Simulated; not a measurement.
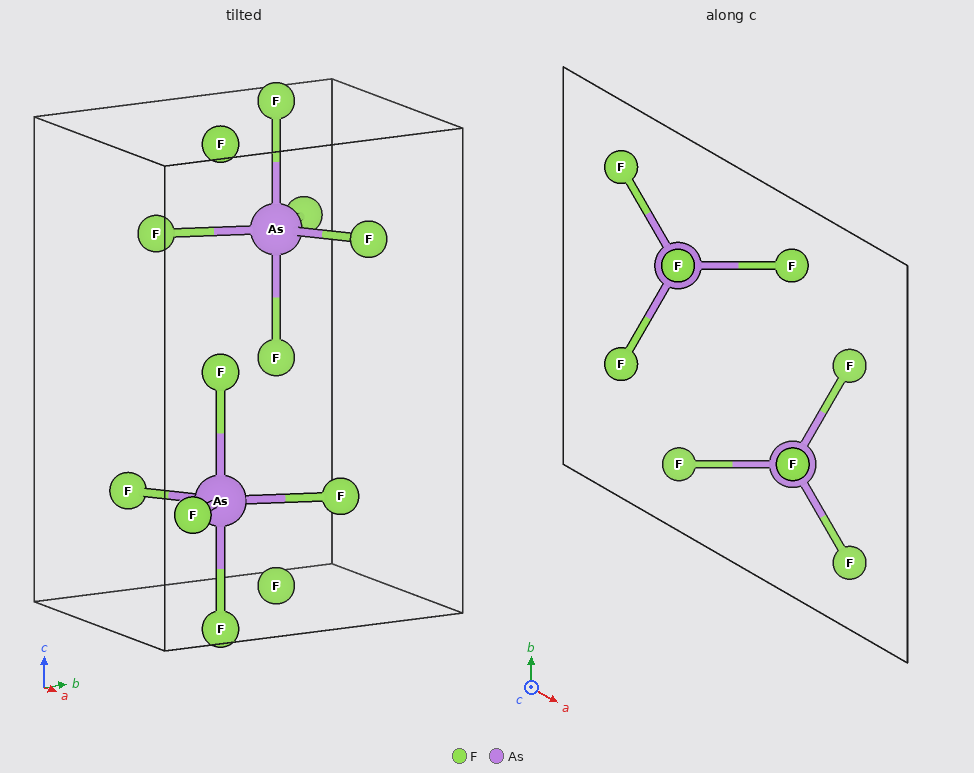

Shown here is a ball-and-stick view of the crystal, taken slightly off an axis and along the c axis. The lines enclose the conventional unit cell; boundary atoms appear with their images. Cell: a = 5.83 Å, b = 5.83 Å, c = 6.48 Å, α = 90.00°, β = 90.00°, γ = 120.00°.

Provenance: a structure as deposited in the Crystallography Open Database, scaled to 102.9 % of the listed volume; not relaxed. The program was used for an electronic-structure calculation on it.

Describe the arrangement of the atoms.

Answer. The structure is one of AsF5. The symmetry is that of P6_3/mmc (No. 194), on a primitive hexagonal lattice. Atoms per cell: 12 (2 As, 10 F). The neighbours of F is one As at about 1.7 Å. Each As atom has five F in a trigonal bipyramidal arrangement at about 1.7 Å around it. The bonds build separate AsF5 groups.

Run with DFT, PAW plane waves, PBE and these settings: an energy cutoff of 420 eV, k-points about 0.25 Å⁻¹ apart, Fermi-Dirac smearing of 0.1 eV, no spin polarisation.

Is the electronic structure metallic or gapped?

Answer. An insulator at this level, with a gap of 5.38 eV on the k-mesh.

What charge does Bader's analysis assign to each element?

Answer. As +3.12 e; F -0.65 to -0.61 e.

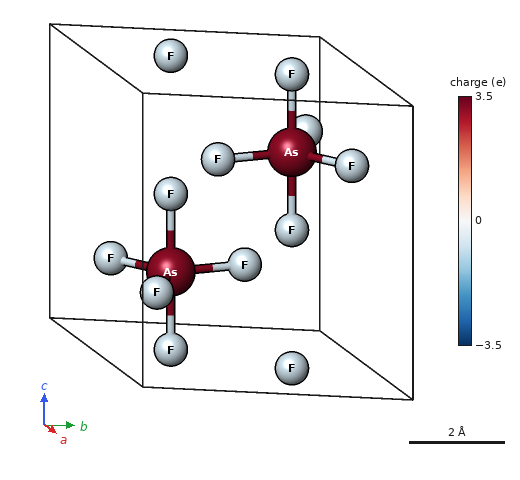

The atoms coloured by those charges. The run's cell of 12 atoms is drawn, so axes and origin can differ from the first picture.

Are forces and stress small enough to call this relaxed?

Answer. No. The largest force is 1.26 eV/Å, on F. The pressure is 5.9 GPa, so the cell would expand.

Time and hardware: the run behind this (12 atoms in its input) took 1.7 min of wall time on one thread (processor not recorded). The program was a development build.
